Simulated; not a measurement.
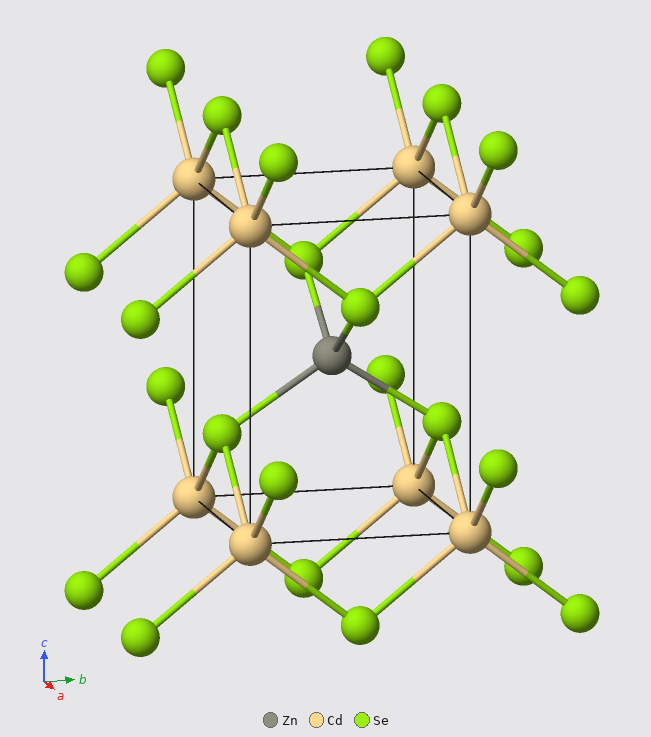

This ball-and-stick model is shown slightly off an axis. The parallelepiped is the simulation cell. Some atoms of the next cells are drawn as well.

The input file of the run:
```yaml
crystal:
  lattice:
    - [4.1199645687, 0.0, 0.0]
    - [0.0, 4.1199645687, 0.0]
    - [0.0, 0.0, 5.9140284172]
  atoms:
    - { symbol: Zn, position: [0.5, 0.5, 0.5] }
    - { symbol: Cd, position: [0.0, 0.0, 0.0] }
    - { symbol: Se, position: [0.0, 0.5, 0.7259260759] }
    - { symbol: Se, position: [0.5, 0.0, 0.2740739241] }
kpoints:
  mp_grid: { grid: [6, 6, 4] }
  band_path:
    path:
      - [0.0, 0.0, 0.0]
      - [0.0, 0.5, 0.0]
      - [0.5, 0.5, 0.0]
      - [0.0, 0.0, 0.5]
      - [0.0, 0.5, 0.5]
      - [0.5, 0.5, 0.5]
    npoints: 1
hamiltonian:
  xc: pbe
scf:
  occupations: { method: fermi_dirac, width: 0.02 }
  n_extra_bands: 5
output:
  forces: true
  stress: true
  eigenvalues: true
```
Run as:
```sh
dft run input.yaml --threads 4 --pin off --max-ram 4608MiB --backend cpu --events-out ev --progress --plain --runs-dir out
```

Computational set-up: DFT, PBE, plane waves, PAW, plane-wave cutoff 420 eV, a 6×6×4 grid in reciprocal space, Fermi-Dirac smearing of 0.02 eV, no spin polarisation.

### Metal or not?

A semiconductor at this level, with a gap of 0.85 eV, direct.

### Give the pressure and its sign.

The computed pressure is 3.1 GPa (compressed: it would expand).

Provenance: a structure listed in the Materials Project. The cell was then strained or its atoms displaced on purpose. It was run through an electronic-structure code as a DFT input.

The PBE single point behind this (4 atoms in its input) needed 13 s of wall time on 4 threads of Intel Xeon at 2.5 GHz (Skylake/Cascade Lake), with a peak memory of 0.47 GiB. The host was shared, so the time is rough. The program was a development build.
